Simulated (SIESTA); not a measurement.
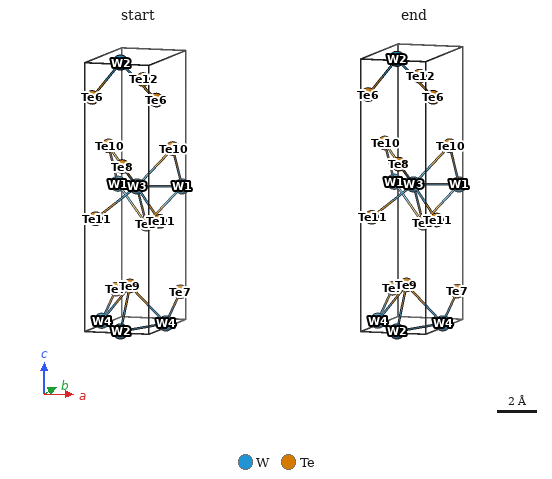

The structure of crystalline Te2W (set up in Pmn2_1) before (left) and after (right) a relaxation, at one scale.

Style: ball-and-stick. Shown: the cell of the calculation, slightly off an axis.

The run lets cell and atoms move.

All numbers below come from SIESTA, Kohn-Sham DFT of a periodic cell, PBE, PseudoDojo 0.4 standard, converted to PSML.

Input file:
```
SystemName                      Te2W
SystemLabel                     Te2W
NumberOfSpecies                 2
NumberOfAtoms                   12
%block ChemicalSpeciesLabel
  1  74 W
  2  52 Te
%endblock ChemicalSpeciesLabel

LatticeConstant                 1.0 Ang
%block LatticeVectors
     3.4960000000     0.0000000000     0.0000000000
     0.0000000000     6.2820000000     0.0000000000
     0.0000000000     0.0000000000    14.0700000000
%endblock LatticeVectors
AtomicCoordinatesFormat         Fractional
%block AtomicCoordinatesAndAtomicSpecies
     0.0000000000     0.9005000000     0.5000000000  1  W
     0.5000000000     0.0995000000     0.0000000000  1  W
     0.5000000000     0.5414000000     0.5149000000  1  W
     0.0000000000     0.4586000000     0.0149000000  1  W
     0.5000000000     0.8002000000     0.3600000000  2  Te
     0.0000000000     0.1998000000     0.8600000000  2  Te
     0.0000000000     0.8517000000     0.1107000000  2  Te
     0.5000000000     0.1483000000     0.6107000000  2  Te
     0.5000000000     0.3559000000     0.1551000000  2  Te
     0.0000000000     0.6441000000     0.6551000000  2  Te
     0.0000000000     0.2941000000     0.4035000000  2  Te
     0.5000000000     0.7059000000     0.9035000000  2  Te
%endblock AtomicCoordinatesAndAtomicSpecies

%block kgrid.MonkhorstPack
    8   0   0  0.0
    0   5   0  0.0
    0   0   2  0.0
%endblock kgrid.MonkhorstPack
XC.Functional                   GGA
XC.Authors                      PBE
PAO.BasisSize                   TZP
PAO.EnergyShift                 0.002 Ry
Mesh.Cutoff                     800 Ry
OccupationFunction              FD
ElectronicTemperature           0.05 eV
MaxSCFIterations                120
SCF.MustConverge                false
SCF.Mixer.Method                Pulay
SCF.Mixer.Weight                0.25
SCF.Mixer.History               8
SCF.DM.Tolerance                5.0e-05
SCF.H.Tolerance                 1.0e-03 eV
WriteForces                     true
Charge.Mulliken                 end
Charge.Hirshfeld                end
Charge.Voronoi                  end
SaveRho                         true
SaveElectrostaticPotential      true
MD.TypeOfRun                    Broyden
MD.Steps                        40
MD.MaxForceTol                  0.02 eV/Ang
MD.MaxDispl                     0.1 Ang
WriteCoorStep                   true
AtomCoorFormatOut               Fractional
MD.VariableCell                 true
MD.MaxStressTol                 0.1 GPa
```

Launched with:
```bash
siesta < Te2W.fdf > Te2W.out 2>&1
```

Q: Summarise the run.

A: The run was cut off at its time limit before the relaxation converged, so the last structure is only a point on the way. After 2 geometry steps the energy has fallen by 0.225 eV per cell of the calculation. The largest force component goes from 0.81 to 0.19 eV/Å. The pressure goes from 5.08 to 0.52 GPa. The largest moves relative to the cell, 0.020 Å, are those of Te5 and Te6. Te5 goes along −c. By element the largest moves are Te 0.020 Å, W 0.010 Å. The drawn cell changes as follows: a 3.496 → 3.534 Å (+1.1 %), b 6.282 → 6.346 Å (+1.0 %), c 14.070 → 14.265 Å (+1.4 %); the volume changes by +3.5 %. Among the contacts that change: W1–Te5 2.708 → 2.754 Å, W3–Te8 2.813 → 2.859 Å, W1–Te10 2.712 → 2.757 Å, W3–Te5 2.719 → 2.764 Å. The space group stays Pmn2_1 (No. 31). The run took 18 min on 1 thread of Arm Neoverse V1 (shared host), peak memory 1.4 GiB.
